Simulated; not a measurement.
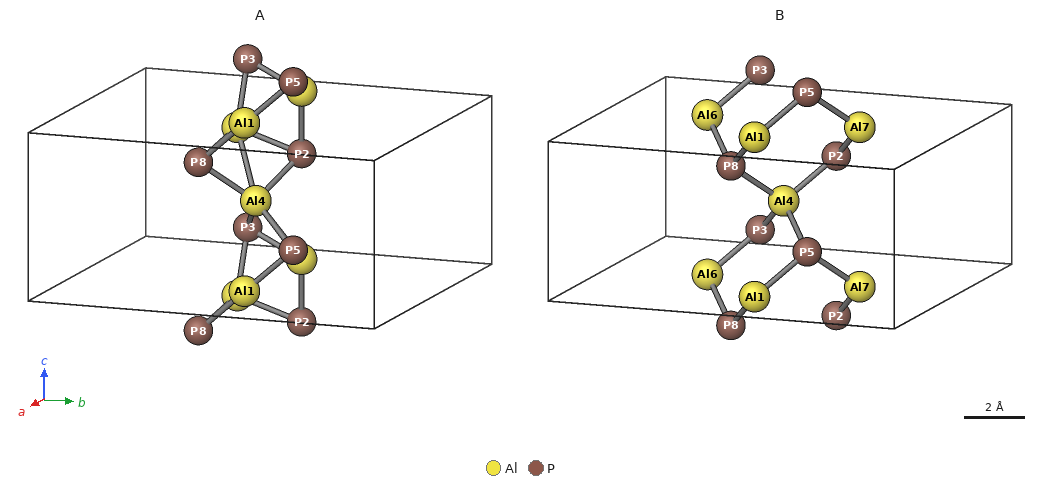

Two geometries of a wire of composition AlP, drawn at one scale. One is the start of a relaxation, the other its converged end. Style: ball-and-stick. Shown: the cell of the calculation, with the vacuum cut short, slightly off an axis.

Level of theory: DFT PBE, scalar-relativistic, plane waves, PAW. Set-up: plane-wave cutoff 420 eV; k-point mesh 1 × 1 × 6; occupations gaussian; smearing width 0.05 eV; collinear spin; cell relaxed at fixed a, b, alpha, beta, gamma; force threshold 0.02 eV/Å; at most 45 steps.

Question: Which one is relaxed?

Answer: Structure A is the relaxed one. Case: wire along [0 0 1], 8 atoms a period. The largest moves relative to the layer's centre, 1.83 Å, are those of Al6 and Al7. By element the largest moves are Al 1.83 Å, P 0.54 Å. Along the periodic axis the drawn cell goes c 5.507 → 5.812 Å (+5.5 %). Among the contacts that change: P2–Al6 4.566 → 2.347 Å, Al4–Al6 3.894 → 2.792 Å, Al1–P5 2.385 → 2.294 Å, P2–Al7 2.385 → 2.335 Å. New near contacts form: P2–Al6 (4.57 → 2.35 Å), P3–Al7 (4.57 → 2.35 Å). Among the angles between lasting bonds that change: P5–Al1–P8 109.5° → 173.2°, Al1–P5–Al7 109.5° → 70.5°, Al1–P5–Al4 109.5° → 82.7°. After 24 accepted moves (27 points after the start) the energy has fallen by 4.917 eV per cell of the calculation. The largest force component goes from 1.5 to 0.0023 eV/Å. The line search rejected the trial steps at points 14, 21 of the run, counted from 0. The SCF was repeated once at an unchanged geometry on a basis and grid sized afresh for the cell, which shifted the energy by 3.6 meV per cell of the calculation at most. The program noted that the starting moments weren't kept. The run took 14 min on 4 threads of Intel(R) Xeon(R) Platinum 8259CL CPU @ 2.50GHz (Skylake/Cascade Lake), with other jobs on the host, peak memory 1.5 GiB.
